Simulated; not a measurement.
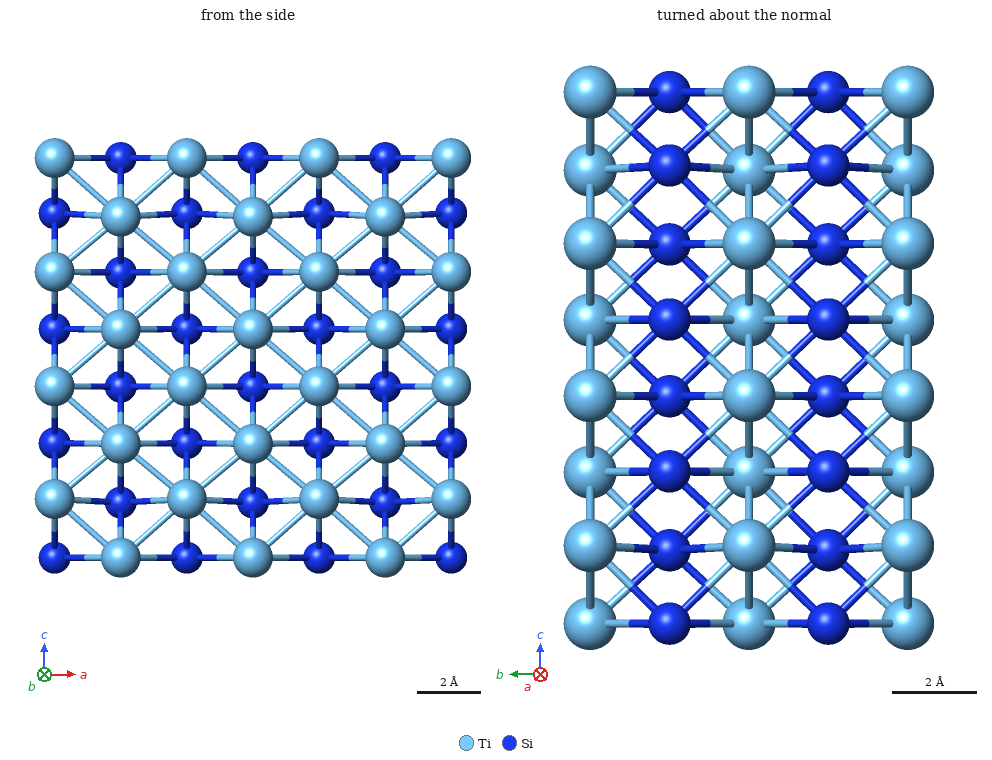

A ball-and-stick picture of a periodic slab, seen from the side and turned about the normal. The surface normal points up in side views; the vacuum is left out. 3×1 cells are drawn in the plane, with atoms at the edges repeated.

The cell holds 16 Ti, 16 Si. The slab was cut from bulk TiSi (Cmmm).

> With which atoms do the two faces end?

The top face ends in Si and Ti, the bottom face in Si and Ti. The two faces are alike.

> How far does the slab extend along the normal?

About 13 Å from the lowest to the highest atom.

> Write the layer sequence, upper face first.

Eight planes: TiSi / TiSi / TiSi / TiSi / TiSi / TiSi / TiSi / TiSi.

> Which crystal face is exposed?

(1 0 0).

Run with DFT PBE, scalar-relativistic, plane waves, PAW and these settings: E_cut = 420 eV, Brillouin-zone sampling on an 8×5×1 mesh, Gaussian smearing of 0.1 eV, no spin polarisation.

> Work functions?

3.84 eV on both faces.

It goes back to a structure as deposited in the Crystallography Open Database, from which, or from its relaxed cell, a slab was cut. The atoms were relaxed in a fixed cell with DFT PBE, scalar-relativistic, plane waves, PAW.

The PBE relaxation behind this (32 atoms in its input) needed 1.8 min of wall time on 4 threads of AMD EPYC 9R45 (Zen 5), with a peak memory of 3.6 GiB. The command was `dft run input.yaml --threads 4 --pin off --max-ram 10240MiB --backend cpu --events-out ev --progress --plain --runs-dir out`. The host was shared, so the time is rough. The program was a development build.
